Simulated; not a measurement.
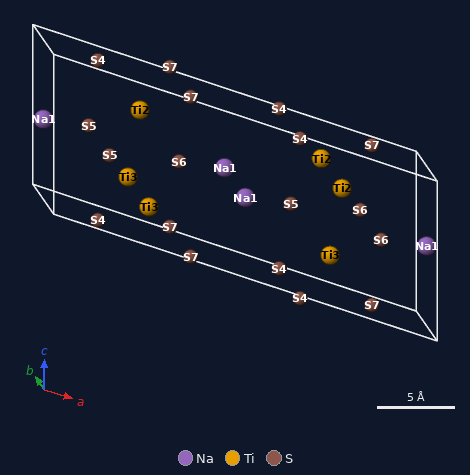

*The input geometry (ball-and-stick view of the cell 2 times as large as that of the calculation, set on its symmetry axes, seen slightly off an axis; atoms are numbered from 1 in the order of the input).*

## Run report: NaTi2S4, single-point calculation

- system: NaTi2S4 (C2/m, 7 atoms in the cell)
- method: DFT, PBE, dispersion d3bj, plane waves, PAW

The structure derives from a Materials Project entry. The run did not end well. Figures and captions count atoms from 1; the log counts them from 0 in places.

Input
```yaml
crystal:
  lattice:
    - [13.90984425, -3.22244396, 0.61866068]
    - [13.90984425, 3.22244396, 0.61866068]
    - [-4.63418037, 0.0, 10.02373614]
  atoms:
    - { symbol: Na, position: [0.5, 0.5, 0.5] }
    - { symbol: Ti, position: [0.752059433, 0.752059433, 0.7579552363] }
    - { symbol: Ti, position: [0.247940567, 0.247940567, 0.2420447637] }
    - { symbol: S, position: [0.6426386148, 0.6426386148, 0.98273827] }
    - { symbol: S, position: [0.1457793794, 0.1457793794, 0.483497692] }
    - { symbol: S, position: [0.8542206206, 0.8542206206, 0.516502308] }
    - { symbol: S, position: [0.3573613852, 0.3573613852, 0.01726173] }
basis:
  ecutwfc: 420
kpoints:
  mp_grid: { grid: [10, 10, 6] }
hamiltonian:
  xc: pbe
  dispersion: d3bj
scf:
  occupations: { method: gaussian, width: 0.1 }
  max_iter: 60
output:
  forces: true
  eigenvalues: true
  stress: true
```

Hardware: 2 threads of AMD EPYC (Zen 3), 24 GiB of memory available, shared host.

Command:
```bash
dft run input.yaml --threads 2 --pin off --max-ram 5120MiB --backend cpu --events-out ev --progress --plain --runs-dir out
```

The program's output
```
basis.fft_grid_basis auto: the FFT boxes are laid along the combinations [[1, -1, 0], [0, 1, 0], [0, 0, 1]] of the cell's own vectors, 6.445, 14.292 and 11.043 Å long. The dense box has 45×96×75 points. Along the cell's own vectors, as sized, it would have 96×96×75, 2.13 times as many. Of the 4 symmetry operations that the crystal satisfies within crystal.symmetry.tolerance (time reversal apart; of a slab, those that keep its plane) the dense box along the cell's own vectors carries 4, and the one as laid loses 2 of those. basis.fft_grid_basis: typed keeps the cell's own vectors: state it where this run's energies or levels are differenced outside the engine with another run's, or held beside a run that keeps those vectors.
band count auto-derived: 37, from the close of a first SCF at 36 (N_el = 57.0; filled up to band 29; 36 by the electrons, moments and atoms)
Engine: dft, x86_64-unknown-linux-gnu
Pseudopotentials: kind: paw
Pseudopotential: Na, paw, valence charge 9, recommended cutoff 420 eV (normal), Na.paw
Pseudopotential: Ti, paw, valence charge 12, recommended cutoff 420 eV (normal), Ti.paw
Pseudopotential: S, paw, valence charge 6, recommended cutoff 420 eV (normal), S.paw
Functional definition: PBE
  parameter kappa = 0.804
  parameter beta = 0.06672455060314922
  exchange = pbe_x(kappa = kappa, mu = beta*pi^2/3)
  correlation = pbe_c(beta = beta)
Crystal: 7 atoms, lattice volume = 917.079 Å³
Basis set: ecut = 420 eV, 17951 PW (Γ), FFT grids on a1−a2, a2, a3, exchange–correlation on 90×192×150 points (8 copies of the dense FFT grid, shifted against one another)
Bands: 36, of which v1, the nominal top of the filled ones, is band 29 counted from 1 (28 counted from 0)
Symmetry: 4 space group operations
Space group: C2/m (ITA 12), of the structure as read, at distance tolerance 9.7e-5 Å
k-points: 172 of 600
Non-local potential: Na, projectors of the file, l = 0: 3, l = 1: 2, l = 2: 1
Non-local potential: Ti, projectors of the file, l = 0: 3, l = 1: 2, l = 2: 3, l = 3: 1
Non-local potential: S, projectors of the file, l = 0: 2, l = 1: 2, l = 2: 2
PAW form: soft (Blöchl's): semilocal exchange-correlation on the pseudo side does not see the compensation charge
PAW one-centre angular grid: Na, 110 points (default); XC on 64 Gauss nodes
PAW one-centre angular grid: Ti, 590 points (default); XC on 64 Gauss nodes
PAW one-centre angular grid: S, 110 points (default); XC on 64 Gauss nodes
Initial density: superposition of atomic densities (neutral atoms: chi_scale 0, normalization atom), corrected by the library's trained network
Initial wavefunctions: pseudopotential atomic-orbital guess
Functional: x = pbe(κ = 0.804, μ = 0.2195149727645171), c = pbe(β = 0.06672455060314922)
SCF iter   1: F=—  HF=-10074.353213 eV  |F-HF|=—  |Δ(HF+E_count)|=         —  Δρ=1.90e-2  dr2=9.44e0  ethr=1.77e-3  ⟨swp⟩=5.2  Hψ=22225  notcnv=0
preconditioner: auto → LDOS  [insulator: Δε(μ)=0.193 eV  Ē_g=0.406 eV  σ=0.100 eV  W_gap=0.81  n_scr=76 (ndim 8)  ℏωp=6.1 eV  f_vac=0.432  D(μ)=29.94/eV (n_scr^D=220)  ε∞_Penn≈228.6  β→1.0]
SCF iter   2: F=—  HF=-10074.494256 eV  |F-HF|=—  |Δ(HF+E_count)|=   1.41e-1  Δρ=8.26e-2  dr2=1.59e2  ethr=1.77e-3  ⟨swp⟩=2.9  Hψ=16222  notcnv=0  recentre
SCF iter   3: F=—  HF=-10073.989166 eV  |F-HF|=—  |Δ(HF+E_count)|=   5.05e-1  Δρ=2.30e-2  dr2=9.14e0  ethr=1.77e-3  ⟨swp⟩=2.8  Hψ=21585  notcnv=1
SCF iter   4: F=—  HF=-10073.239018 eV  |F-HF|=—  |Δ(HF+E_count)|=   7.50e-1  Δρ=1.04e-2  dr2=2.03e0  ethr=1.77e-3  ⟨swp⟩=5.6  Hψ=19314  notcnv=0
SCF iter   5: F=—  HF=-10073.202235 eV  |F-HF|=—  |Δ(HF+E_count)|=   3.68e-2  Δρ=5.25e-3  dr2=1.31e-1  ethr=1.77e-3  ⟨swp⟩=1.8  Hψ=6587  notcnv=0
SCF iter   6: F=—  HF=-10073.222288 eV  |F-HF|=—  |Δ(HF+E_count)|=   2.01e-2  Δρ=8.21e-3  dr2=1.04e0  ethr=2.31e-4  ⟨swp⟩=2.1  Hψ=7839  notcnv=0  recentre
SCF iter   7: F=—  HF=-10073.200733 eV  |F-HF|=—  |Δ(HF+E_count)|=   2.16e-2  Δρ=4.35e-3  dr2=3.14e-1  ethr=2.31e-4  ⟨swp⟩=1.7  Hψ=6914  notcnv=0
SCF iter   8: F=—  HF=-10073.199334 eV  |F-HF|=—  |Δ(HF+E_count)|=   1.40e-3  Δρ=4.10e-3  dr2=4.07e-1  ethr=2.31e-4  ⟨swp⟩=1.1  Hψ=6619  notcnv=0
SCF iter   9: F=—  HF=-10073.199922 eV  |F-HF|=—  |Δ(HF+E_count)|=   5.88e-4  Δρ=3.65e-3  dr2=3.02e-1  ethr=2.31e-4  ⟨swp⟩=1.1  Hψ=6331  notcnv=0
```

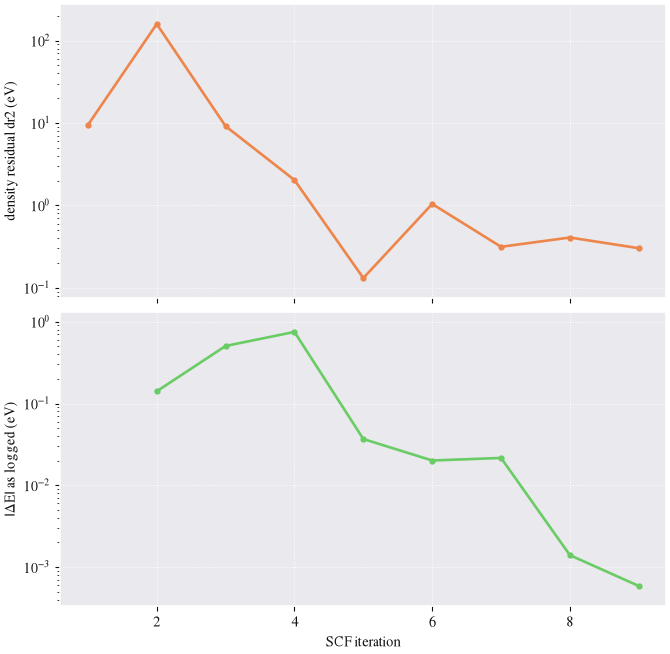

*Convergence of the self-consistent field: density residual dr2 and size of the energy change against the SCF iteration.*

The run ended after 9 iterations.

Outcome

```tsv
quantity	value
outcome	stopped at the time limit
space group (tolerance 0.01 Å)	C2/m (12)
wall time	88 s (CPU time 2.9 min)
peak memory	3.5 GiB
```

What went wrong

This input holds a deliberate fault: a lattice typed in bohr (`crystal.lattice`). Numbers in bohr are read as ångström, so the cell is 1.89 times too large and the atoms hardly bond. The run was cut off by its time limit, so the output is incomplete.
